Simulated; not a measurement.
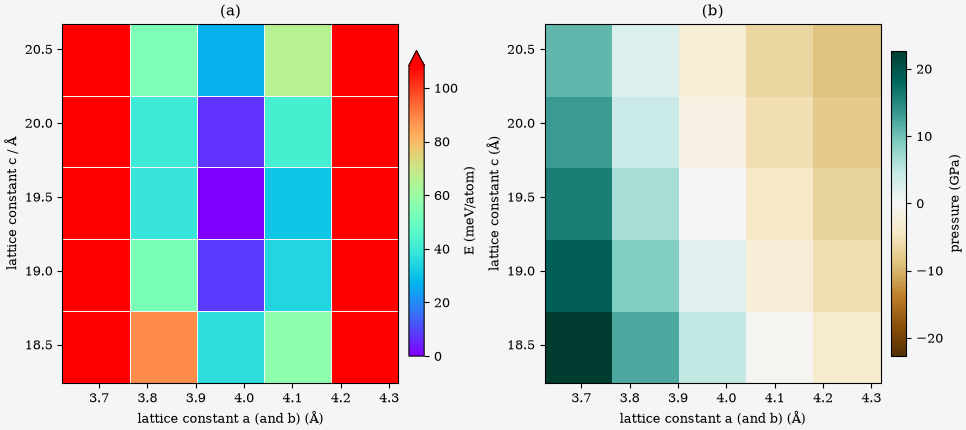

AlGaAs₂ (R3m, No. 160; 4 atoms in the cell). The energy is mapped over the lattice constants a and c of the conventional cell. The first coordinate is: lattice constant a (and b); the second: lattice constant c. Nothing is relaxed (fractional coordinates fixed). The scan uses a 5 × 5 grid. Points are written as (first, second). Energies are in meV/atom, from the lowest grid point. The band gap closes in part of the range. These are results of DFT LDA, scalar-relativistic, plane waves, PAW, not measurements. Settings: cutoff 420 eV, k-mesh 9×9×9, gaussian smearing 0.05 eV, no spin polarisation.

Panel (a) is the energy; panel (b) is the computed pressure, in GPa.

Drawn: one coloured cell a grid point, one colour for all values above the top of the scale.

> How does the pressure vary over the map, and what is it at the lowest grid point?

It runs from −9.0 GPa at (4.250 Å, 20.43 Å) to 22.7 GPa at (3.694 Å, 18.48 Å). At the lowest grid point, (3.972 Å, 19.46 Å), it is 0.0 GPa.

```
lattice constant c ↓, lattice constant a (and b) →  3.694  3.833  3.972  4.111  4.250
                                             20.43   11.0    2.6   −3.0   −6.7   −9.0
                                             19.94   13.2    4.4   −1.7   −5.7   −8.2
                                             19.46   15.8    6.4    0.0   −4.3   −7.0
                                             18.97   18.9    9.0    2.1   −2.5   −5.6
                                             18.48   22.7   12.1    4.7   −0.4   −3.7
```

PAW datasets: the set soft_1.

Cost: the run behind this (4 atoms in its input) took 18 min of wall time on one thread of Arm Neoverse N1. Launch command: `dft run input.yaml --threads 1 --pin off --max-ram 2048MiB --backend cpu --events-out ev --progress --plain --runs-dir out`. The host was shared with other jobs. The program was a development build.
